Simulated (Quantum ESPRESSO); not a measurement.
## Energy of ZrB₂ along an even scaling of the cell

System: ZrB₂ (P6/mmm, 3 atoms in the cell).
Method: Kohn-Sham DFT of a periodic cell, LDA, PseudoDojo 0.4.1 SR LDA standard, no spin polarisation (Quantum ESPRESSO 7.5).

The 7 runs differ only in the geometry, by an even scaling of the cell at fixed fractional positions. The structure derives from an entry of the Crystallography Open Database.

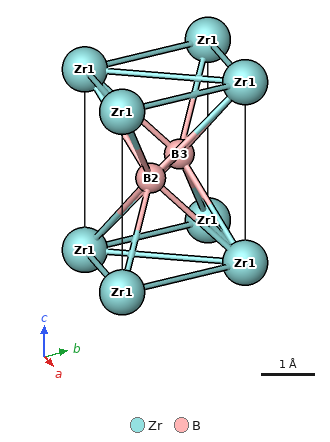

Figure 1. The structure of run 4 (ball-and-stick view of the cell of the calculation, seen slightly off an axis; atoms are numbered from 1 in the order of the input).

### Input of run 4
```
&CONTROL
  calculation = 'scf'
  prefix = 'pwscf'
  outdir = './tmp'
  pseudo_dir = './pseudo'
  tprnfor = .true.
  tstress = .true.
  disk_io = 'nowf'
/
&SYSTEM
  ibrav = 0
  nat = 3
  ntyp = 2
  ecutwfc = 76
  nbnd = 15
  occupations = 'smearing'
  smearing = 'fd'
  degauss = 0.00367493
/
&ELECTRONS
  conv_thr = 6d-10
  electron_maxstep = 120
  mixing_beta = 0.5
/
ATOMIC_SPECIES
Zr    91.2240 Zr.upf
B     10.8100 B.upf
CELL_PARAMETERS angstrom
   3.1700000000    0.0000000000    0.0000000000
  -1.5850000000    2.7453005300    0.0000000000
   0.0000000000    0.0000000000    3.5330000000
ATOMIC_POSITIONS crystal
Zr     0.0000000000    0.0000000000    0.0000000000
B      0.6666666667    0.3333333333    0.5000000000
B      0.3333333333    0.6666666667    0.5000000000
K_POINTS automatic
10 10 8 0 0 0
```

Command:
```bash
OMP_NUM_THREADS=1 pw.x -in pw.in > pw.out
```

Run 2 differs from it as follows:
```diff
-   3.1700000000    0.0000000000    0.0000000000
-  -1.5850000000    2.7453005300    0.0000000000
-   0.0000000000    0.0000000000    3.5330000000
+   3.1271569103    0.0000000000    0.0000000000
+  -1.5635784551    2.7081973259    0.0000000000
+   0.0000000000    0.0000000000    3.4852509034
```

### Results, with one run withheld

| run | volume per atom (Å³) | free energy per atom, from the lowest run given (meV) | pressure (GPa) |
| --- | --- | --- | --- |
| 1 | 9.634 | 4.04 | 7.22 |
| 2 | 9.839 | ? | ? |
| 3 | 10.044 | 0.00 | −3.88 |
| 4 | 10.249 | 7.95 | −8.64 |
| 5 | 10.454 | 21.69 | −12.95 |
| 6 | 10.659 | 40.68 | −16.84 |
| 7 | 10.864 | 64.41 | −20.36 |

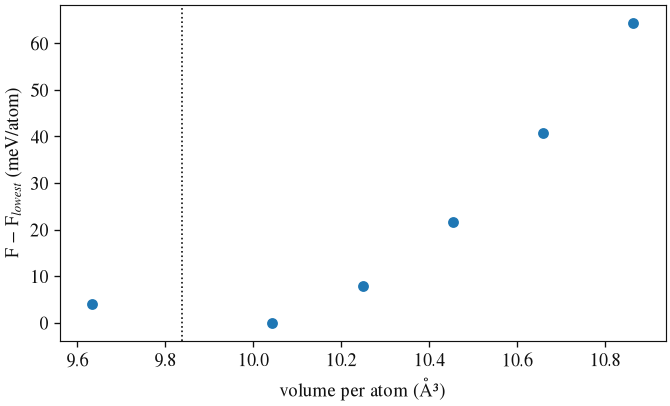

Figure 2. Free energy per atom of the runs given; the dotted line marks run 2.

Estimate the energy of run 2 from the others.

A cubic polynomial in V^(−2/3) (the Birch–Murnaghan form), fitted to the 6 runs given, misses them by under 0.01 meV per atom. With x = V^(−2/3) − 0.21119 Å⁻², it reads F = 11.067 − 4450.2 x + 3.8575e+05 x² − 91806 x³ (meV per atom). At run 2 it gives −1.53 meV per atom, and the run itself gives −1.53. The slope of the fit gives a pressure −dF/dV of 1.48 GPa there, and the run prints 1.39 GPa. The two needn't agree exactly: the fit is approximate, and the printed stress carries an error of its own. The fit has its minimum at 9.895 Å³ per atom, where V d²F/dV² gives 260 GPa. Cell shape and fractional positions are held, so this is the stiffness under even scaling; the relaxed bulk modulus wasn't computed.

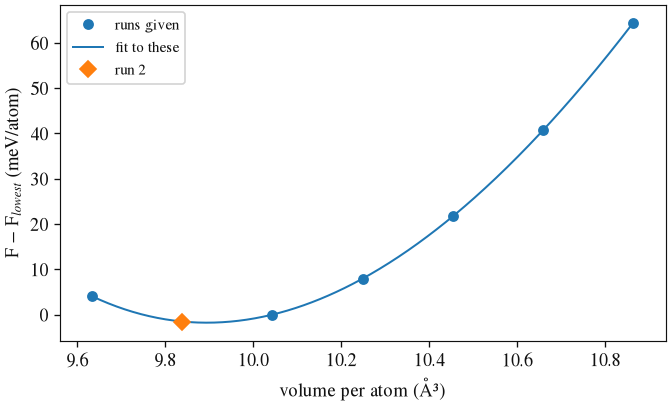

Figure 3. The fit and the withheld run.

### Some lines of the output (run 2)
```
[...]
     unit-cell volume          =     199.1868 (a.u.)^3
     number of k points=    70  Fermi-Dirac smearing, width (Ry)=  0.0037
     total energy              =    -113.34995887 Ry
     total energy              =    -113.43029972 Ry
     total energy              =    -113.43848912 Ry
     total energy              =    -113.43865518 Ry
     total energy              =    -113.43865889 Ry
     total energy              =    -113.43865921 Ry
     total energy              =    -113.43865923 Ry
     the Fermi energy is    16.1845 ev
!    total energy              =    -113.43865923 Ry
     The total energy is F=E-TS. E is the sum of the following terms:
     Computing stress (Cartesian axis) and pressure
          total   stress  (Ry/bohr**3)                   (kbar)     P=       13.92
```

Time and hardware: 7 timed runs behind this (LDA single point; inputs of 3 atoms) needed 24 to 25 s of wall time each (median 25 s), on one thread of Arm Neoverse V2. The hosts were shared with other jobs, which can slow a run.
